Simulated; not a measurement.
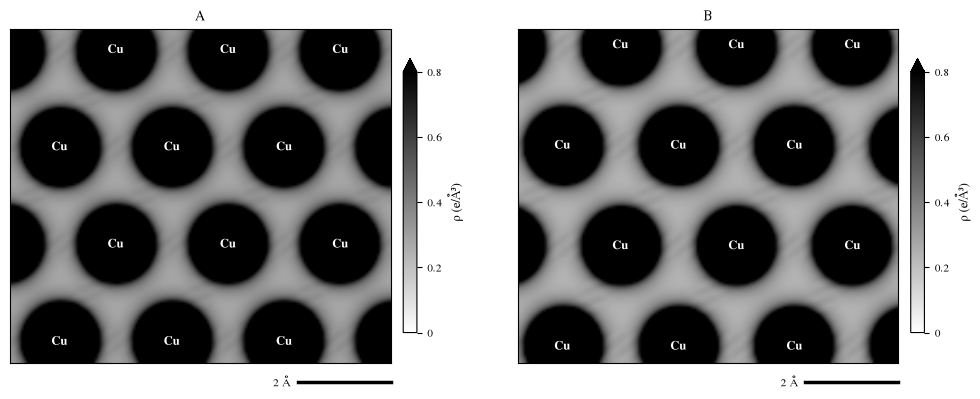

Cu. The valence pseudo-density of two cells that differ in size, on the (001) plane of each (indices in the axes of the calculation cell), at one length scale and on one colour scale; one has 10.1 and the other 11.1 Å³ an atom.

Theory: DFT r2SCAN, scalar-relativistic, plane waves, PAW.

In a PAW calculation such maps are meaningful between the atoms, not at the nuclei.

The larger cell:

```
Cu
1.0
     0.00000    1.77037    1.77037
     1.77037    0.00000    1.77037
     1.77037    1.77037    0.00000
Cu
1
Cartesian
  0.0000 0.0000 0.0000
```

The smaller cell: a = 2.424 Å, b = 2.424 Å, c = 2.424 Å, α = 60.00°, β = 60.00°, γ = 60.00°.

### Which panel shows the smaller cell, and what does the compression change?

Panel A is the smaller cell, by 9 % in volume. From the larger cell to the smaller, the shortest Cu–Cu contact goes from 2.50 to 2.42 Å, and the density at its midpoint from 0.29 to 0.34 e/Å³; the pressure goes from 5 to 29 GPa.

Timing: of two timed runs behind this (r2SCAN single point), the shorter needed 6.8 s of wall time and the longer 7.3 s, on one thread of Arm Neoverse V1. The hosts were shared, so the times are rough. The program was a development build.
